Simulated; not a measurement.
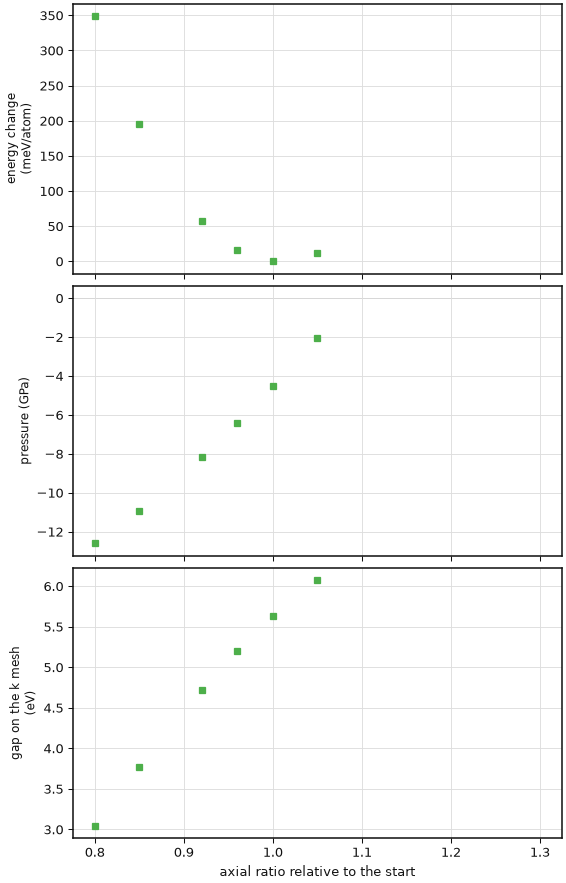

The plot gives the computed energy change, pressure and gap on the k mesh against relative axial ratio for Al₂O₃, space group P-6m2 (No. 187).

The given structure:
```yaml
crystal:
  lattice:
    - [2.88432, 0.00000, 0.00000]
    - [-1.44216, 2.49790, 0.00000]
    - [0.00000, 0.00000, 9.33675]
  atoms:
    - { symbol: Al, position: [0.00000, 0.00000, 0.14999] }
    - { symbol: Al, position: [0.00000, 0.00000, 0.85001] }
    - { symbol: O, position: [0.33333, 0.66667, 0.22232] }
    - { symbol: O, position: [0.66667, 0.33333, 0.00000] }
    - { symbol: O, position: [0.33333, 0.66667, 0.77768] }
```

Calculation: deformation of a crystal at fixed volume, lengths along the axis scaled against those across it, fractional coordinates fixed, by plane-wave density functional theory with PAW datasets, free energies less that of the undisturbed cell, pressure positive in compression; scalar-relativistic. Level: r2SCAN, no spin polarisation.

wave cutoff 500 eV; k mesh 12×12×4; occupations Gaussian; smearing width 0.05 eV; k shift (0, 0, 0) (mesh steps); start as given; path axial; axis direction (0, 0, 1) (Cartesian unit vector).

The points at relative axial ratio 1.10, 1.20 and 1.30 are left out of the plot. What values does the calculation give there?

```
axial ratio relative to the start  energy change (meV/atom)  pressure (GPa)  gap on the k mesh (eV)
                             1.10                        56             0.6                   5.964
                             1.20                       230             6.1                   5.117
                             1.30                       501            11.9                   3.800
```

Note: reference crystal is not relaxed; the atomic fractions, and in a volume scan the shape, are frozen while scaling, which makes layered, chain and framework solids too stiff.

Run times: 9 of the runs behind this (r2SCAN single point; inputs of 5 atoms) needed 13 to 21 s of wall time each (median 16 s), on one thread of virtual AMD Turin (Zen 5). Launch command: `dft run input.yaml --threads 1 --pin off --max-ram 2560MiB --backend cpu --events-out ev --progress --plain --runs-dir out`. The hosts were shared with other jobs. The program was a development build.
